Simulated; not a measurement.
# Geometry relaxation of Hf8HO17 (part 1 of 5)

Hf8HO17 (slab, 26 atoms in the cell), computed with DFT PBE+D3(BJ), scalar-relativistic, plane waves, PAW, spin-polarised.

The structure derives from an entry of the Crystallography Open Database. The input holds or restrains some coordinates. It belongs to a series of runs on one base structure; here: 1 OH a cell, anchor, over a hollow O-Hf-Hf site.

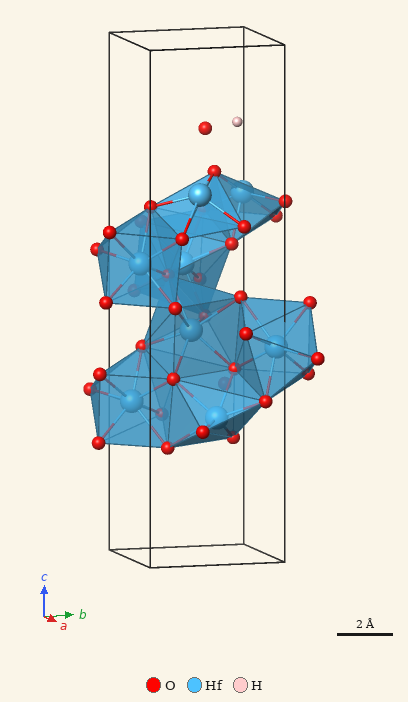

**Figure 1.** The starting structure (polyhedral view of the cell of the calculation, with the vacuum cut short, seen slightly off an axis; polyhedra are completed across the faces of the cell). An atom can appear more than once, as a periodic image.

**Input file**
```yaml
crystal:
  lattice:
    - [5.126095951, 0.0, 0.0]
    - [0.0, 5.2021810339, 0.0]
    - [0.0, 0.0, 28.6272087125]
  atoms:
    - { symbol: O, position: [0.6347922139, 0.2419181659, 0.2794544197] }
    - { symbol: O, position: [0.5361300045, 0.7580818341, 0.2870708692] }
    - { symbol: O, position: [0.1832406025, 0.3358219387, 0.3121677717] }
    - { symbol: Hf, position: [0.8445046138, 0.5424419743, 0.321321772] }
    - { symbol: Hf, position: [0.4118787139, 0.0424419743, 0.336599635] }
    - { symbol: O, position: [0.0731427251, 0.8358219387, 0.3457536351] }
    - { symbol: O, position: [0.7202533231, 0.2580818341, 0.3708505378] }
    - { symbol: O, position: [0.6215911137, 0.7419181659, 0.3784669871] }
    - { symbol: O, position: [0.2687017117, 0.1641780613, 0.4035638898] }
    - { symbol: Hf, position: [0.929965723, 0.9575580257, 0.4127178899] }
    - { symbol: Hf, position: [0.4973398231, 0.4575580257, 0.4279957529] }
    - { symbol: O, position: [0.1586038343, 0.6641780613, 0.4371497532] }
    - { symbol: O, position: [0.8059420475, 0.2460642658, 0.4649325277] }
    - { symbol: O, position: [0.7067388764, 0.7615638145, 0.4735078487] }
    - { symbol: O, position: [0.3491442613, 0.3320972083, 0.4966823843] }
    - { symbol: Hf, position: [0.0175366314, 0.5413107222, 0.5029405864] }
    - { symbol: Hf, position: [0.5904576601, 0.0520258638, 0.5194602142] }
    - { symbol: O, position: [0.2455560568, 0.8350206696, 0.5316323741] }
    - { symbol: O, position: [0.8783699597, 0.2748948508, 0.556425136] }
    - { symbol: O, position: [0.7865196321, 0.7638673486, 0.5669182136] }
    - { symbol: O, position: [0.4223968141, 0.1807706014, 0.5885603247] }
    - { symbol: Hf, position: [0.1146506409, 0.9534605005, 0.5953465552] }
    - { symbol: Hf, position: [0.6193644076, 0.485390975, 0.6064802779] }
    - { symbol: O, position: [0.3129574154, 0.6861994464, 0.6282552101] }
    - { symbol: O, position: [0.015657488, 0.7083503073, 0.6775090516], spin: 1.0 }
    - { symbol: H, position: [-0.0461012374, 0.6613523131, 0.7082490377] }
basis:
  ecutwfc: 420
kpoints:
  mp_grid: { grid: [3, 3, 1] }
hamiltonian:
  xc: pbe
  dispersion: d3bj
scf:
  occupations: { method: gaussian, width: 0.05 }
output:
  forces: true
  eigenvalues: true
  populations: true
  write_density: true
  write_potential: true
  elf: true
  volumetric_format: npy
magnetization:
  spin_polarized: true
relax:
  adjacent_minimum: "off"
  f_tol: 0.04
  max_steps: 100
  constraints: [{ sites: [0, 1, 2, 3, 4, 5, 6, 7, 8, 9, 10, 11] }]
efield:
  axis: 3
  dipole_correction: true
  ramp_width: 0.04
```

Machine: 8 threads of Intel Xeon @ 2.50GHz (Skylake/Cascade Lake), 32 GiB of memory available, shared host.

Launch command:
```bash
dft run input.yaml --threads 8 --pin off --max-ram 20480MiB --backend cpu --events-out ev --progress --plain --runs-dir out
```

**Log**
```
Engine: dft, x86_64-unknown-linux-gnu
Pseudopotentials: kind: paw
Pseudopotential: O, paw, valence charge 6, recommended cutoff 420 eV (normal), O.paw
Pseudopotential: Hf, paw, valence charge 26, recommended cutoff 420 eV (normal), Hf.paw
Pseudopotential: H, paw, valence charge 1, recommended cutoff 420 eV (normal), H.paw
Functional definition: PBE
  parameter kappa = 0.804
  parameter beta = 0.06672455060314922
  exchange = pbe_x(kappa = kappa, mu = beta*pi^2/3)
  correlation = pbe_c(beta = beta)
Crystal: 26 atoms, lattice volume = 763.398 Å³
Basis set: ecut = 420 eV, 14995 PW (Γ), exchange–correlation on 72×72×384 points (8 copies of the dense FFT grid, shifted against one another)
Bands: 188, of which v1, the nominal top of the filled ones, is band 156 counted from 1 (155 counted from 0)
Symmetry: 1 space group operations
k-points: 5 of 9 (time reversal used)
Non-local potential: O, projectors of the file, l = 0: 2, l = 1: 2, l = 2: 1
Non-local potential: Hf, projectors of the file, l = 0: 3, l = 1: 2, l = 2: 2, l = 3: 3
Non-local potential: H, projectors of the file, l = 0: 2, l = 1: 1
PAW form: soft (Blöchl's): semilocal exchange-correlation on the pseudo side does not see the compensation charge
PAW one-centre angular grid: O, 110 points (default); XC on 64 Gauss nodes
PAW one-centre angular grid: Hf, 590 points (default); XC on 64 Gauss nodes
PAW one-centre angular grid: H, 110 points (default); XC on 64 Gauss nodes
Initial density: superposition of atomic densities (neutral atoms: chi_scale 0, normalization atom)
Starting moments: Σ|m| = 1 μB on 1 of 26 sites
Initial wavefunctions: pseudopotential atomic-orbital guess
Functional: x = pbe(κ = 0.804, μ = 0.2195149727645171), c = pbe(β = 0.06672455060314922)
```

Timing: the PBE+D3(BJ) relaxation behind this (26 atoms in its input) took 9 min (wall time) on 8 threads of Intel Xeon Platinum 8259CL (Skylake/Cascade Lake). The machine was shared, so the time is rough. The program was a development build.
